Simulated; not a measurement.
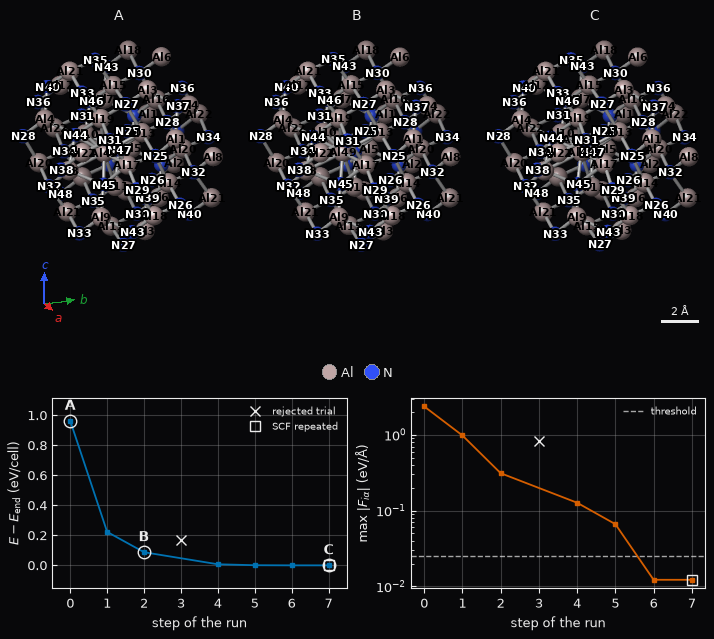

Frames of a relaxation of a defect cell of composition Al₂₅N₂₄ (cell charge +1), marked on the history of the run. The picture is a ball-and-stick view of the atoms within 5.8 Å of the atom that moves most (axes of the cell of the calculation (origin shifted)), seen slightly off an axis.

Case: Al interstitial, charge +1, atoms relaxed at the host's cell.

These are results of DFT PBE, scalar-relativistic, plane waves, PAW, not measurements. Set-up: plane-wave cutoff 420 eV; k-point mesh 2 × 2 × 2; occupations gaussian; smearing width 0.01 eV; mesh shifted by (0.5, 0.5, 0.5); no spin polarisation; atoms relaxed in a fixed cell; force threshold 0.025 eV/Å; at most 45 steps.

> What happens along the run?

The largest moves, 0.19 Å, are those of N atoms. Largest moves by element: N 0.19 Å, Al 0.10 Å. The lattice vectors keep their values. Some distances before and after: Al–N 2.088 → 2.326 Å, Al–Al 2.312 → 2.400 Å, Al–N 2.069 → 1.992 Å, Al–N 1.899 → 1.861 Å. Among the angles between lasting bonds that change: Al–N–Al 109.4° → 120.3°, Al–N–Al 111.3° → 103.9°, Al–N–Al 71.1° → 77.0°. Over 5 accepted moves (7 points after the start) the energy falls by 0.963 eV per cell of the calculation. Largest force component: 2.4 eV/Å at the start, 0.012 eV/Å at the end. The line search rejected the trial step at point 3 of the run, counted from 0. 1 step only repeated the SCF at the same geometry. From step 0 to 2: N atoms move most (0.12 Å), energy −0.876 eV per cell of the calculation. From step 2 to 7: Al atoms move most (0.08 Å), energy −87.5 meV per cell of the calculation.

| step | E − E(0), meV/atom | largest force component, eV/Å | note |
| --- | --- | --- | --- |
| 0 | 0.00 | 2.3652 |  |
| 1 | -15.10 | 0.9794 |  |
| 2 | -17.87 | 0.3114 |  |
| 3 | -16.24 | 0.8265 | rejected |
| 4 | -19.51 | 0.1270 |  |
| 5 | -19.64 | 0.0662 |  |
| 6 | -19.66 | 0.0122 |  |
| 7 | -19.66 | 0.0122 | same geometry, SCF repeated |

Limits of the set-up: the periodic images lie only 8.0 Å apart, so the values are limited by the cell's size; the cell is charged, on a uniform background, and energies carry no finite-size correction.

Cost: a run of the PBE relaxation behind this (49 atoms in its input) needed 53 s on 4 threads of Arm Neoverse V2, with a peak memory of 1 GiB. Command: `dft run input.yaml --threads 4 --pin off --max-ram 6144MiB --backend cpu --events-out ev --progress --plain --runs-dir out`. The machine was shared, and the program was a development build.
